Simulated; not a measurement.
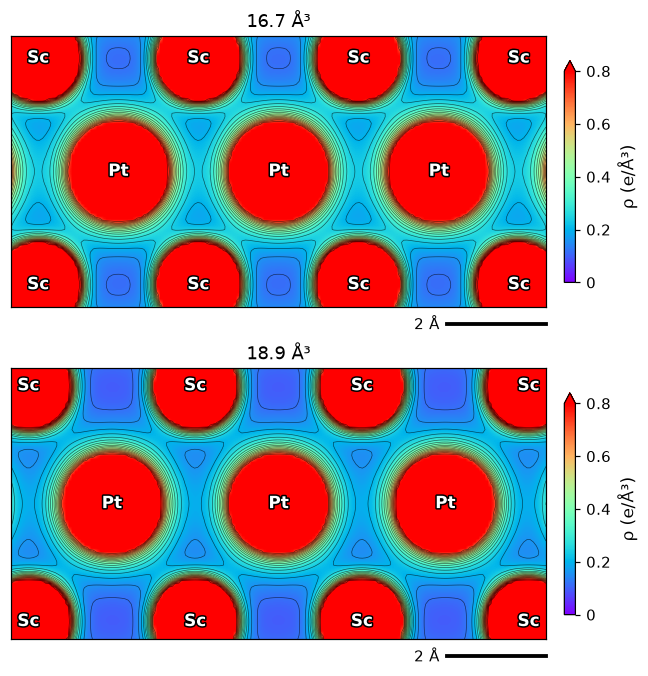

ScPt. The valence electron density of cells scaled evenly to different volumes (given per atom above each panel), on the (011̄) plane of each (indices in the axes of the cell below), at one length scale and on one colour scale.

A structure from a database of computed crystals, not necessarily the ambient phase; computed without spin polarisation.

Method: DFT, PBE, PAW with the program's default frozen-core files, scalar-relativistic.

In a PAW calculation such maps are meaningful between the atoms, not at the nuclei.

The largest cell:

```xyz
2
Lattice="3.3539 0.0000 0.0000 0.0000 3.3539 0.0000 0.0000 0.0000 3.3539" Properties=species:S:1:pos:R:3 pbc="T T T"
Sc    1.6770    1.6770    1.6770
Pt    0.0000    0.0000    0.0000
```

| volume (Å³/atom) | Sc–Pt contact in the plane (Å) | ρ at its midpoint (e/Å³) | pressure (GPa) | 
| --- | --- | --- | --- |
| 16.74 | 2.791 | 0.288 | 12.1 | 
| 17.80 | 2.849 | ? | ? | 
| 18.86 | 2.905 | 0.241 | −5.5 | 

**What values belong in the row with question marks?**

Over the known rows ln ρ falls by 1.56 per Å of Sc–Pt distance (the line through the two), which gives 0.263 e/Å³ at 2.849 Å; the calculation gives 0.263 e/Å³. For the pressure, a straight line in volume between the neighbouring rows gives 3.3 GPa; the calculation gives 1.9, lower because pressure rises ever faster on compression.

Cost: 3 timed runs behind this (inputs of 2 atoms) needed 3.7 to 11 s of wall time each, on one thread of Intel Xeon 6975P-C (Granite Rapids). Launch command: `dft run input.yaml --threads 1 --pin off --max-ram 2048MiB --backend cpu --events-out ev --progress --plain --runs-dir out`. The hosts were shared, and the program was a development build.
